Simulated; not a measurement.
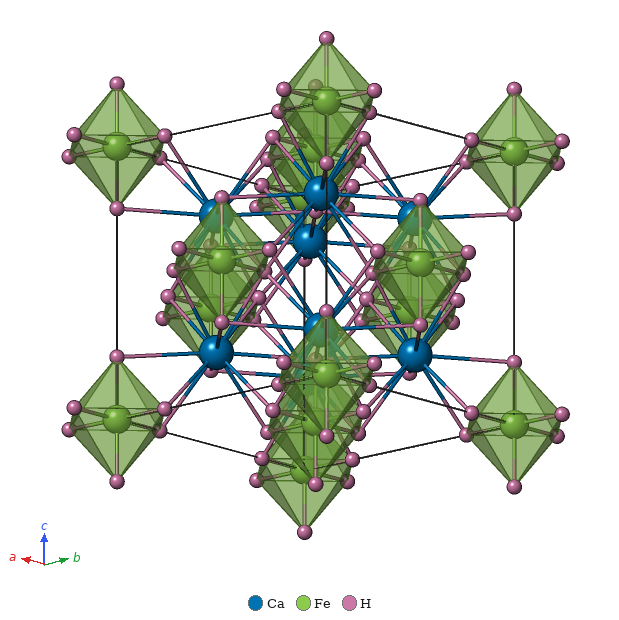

The image is a polyhedral drawing of a crystal, viewed from a general direction. Lines trace the edges of the conventional unit cell. A few atoms beyond the faces are included.

Cell dimensions are a = 7.02 Å, b = 7.02 Å, c = 7.02 Å, α = 90.00°, β = 90.00°, γ = 90.00°.

Bonding distances used: Ca–H up to 2.79 Å, Fe–H up to 2.02 Å (cut-off distances).

The composition is Ca2FeH6.

### Lattice type?

Face-centred cubic.

### What extended units do the bonds make?

The bonds build a three-dimensional framework.

### What are the polyhedra, and do they share corners, edges or faces?

The polyhedra are FeH6 octahedra; they share no atoms with one another.

The cell started as a structure listed in the Materials Project. The picture shows the end point of a geometry optimisation with DFT PBE, scalar-relativistic, plane waves, PAW.

The PBE cell relaxation behind this (9 atoms in its input) needed 31 s of wall time on one thread of Arm Neoverse V1, with a peak memory of 0.4 GiB. The host was shared, and the program was a development build.
